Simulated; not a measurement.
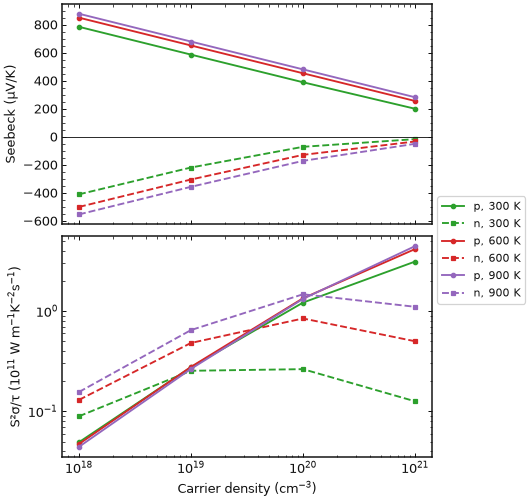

Seebeck coefficient and power factor over the relaxation time against doping (rigid bands, constant relaxation time, mean of three directions).

The input:

```
crystal:
  lattice:
    - [5.080222691, 0.0, 0.0]
    - [-2.5401113455, 4.3996019073, 0.0]
    - [0.0, 0.0, 5.558369885]
  atoms:
    - { symbol: Si, position: [0.0, 0.5, 0.3333333333] }
    - { symbol: Si, position: [0.5, 0.5, 0.6666666667] }
    - { symbol: Si, position: [0.5, 0.0, 0.0] }
    - { symbol: O, position: [0.5845091957, 0.7922545979, 0.8333333333] }
    - { symbol: O, position: [0.7922545979, 0.5845091957, 0.5] }
    - { symbol: O, position: [0.7922545979, 0.2077454021, 0.1666666667] }
    - { symbol: O, position: [0.4154908043, 0.2077454021, 0.8333333333] }
    - { symbol: O, position: [0.2077454021, 0.4154908043, 0.5] }
    - { symbol: O, position: [0.2077454021, 0.7922545979, 0.1666666667] }
basis:
  ecutwfc: 420
kpoints:
  mp_grid: { grid: [6, 6, 4] }
hamiltonian:
  xc: pbesol
scf:
  occupations: { method: gaussian, width: 0.02 }
output:
  eigenvalues: true
  states_by_energy: {}
checkpoint:
  read: start.run
  write: ck
  compress: false
  write_wavefunctions: false
  write_every: 100000
```

Launched with:
```bash
dft run input.yaml --threads 4 --pin off --max-ram 12288MiB --backend cpu --events-out ev --progress --plain --runs-dir out
```

What are the Seebeck coefficients at 300 K and 10¹⁹ cm⁻³, and what do they say about the bands?

At 300 K and 10¹⁹ cm⁻³ the Seebeck coefficient is 586 μV/K for holes and −219 μV/K for electrons; the larger size for holes shows the larger density-of-states mass of the valence band.

How does the Seebeck coefficient move with doping and temperature?

At 300 K it goes from 784 to 200 μV/K for holes and from −411 to −17 μV/K for electrons between 10¹⁸ cm⁻³ and 10²¹ cm⁻³, so its size falls as carriers are added. At 10¹⁹ cm⁻³ the hole value goes from 586 to 679 μV/K on heating to 900 K.

The bands are interpolated from a finite k mesh, so the values are approximate.

Cost: the run behind this (9 atoms in its input, 3 SCF iterations) took 21 min (wall time) on 4 threads of Arm Neoverse N1, with a peak memory of 2.6 GiB. The host was shared with other jobs. The program was a development build.
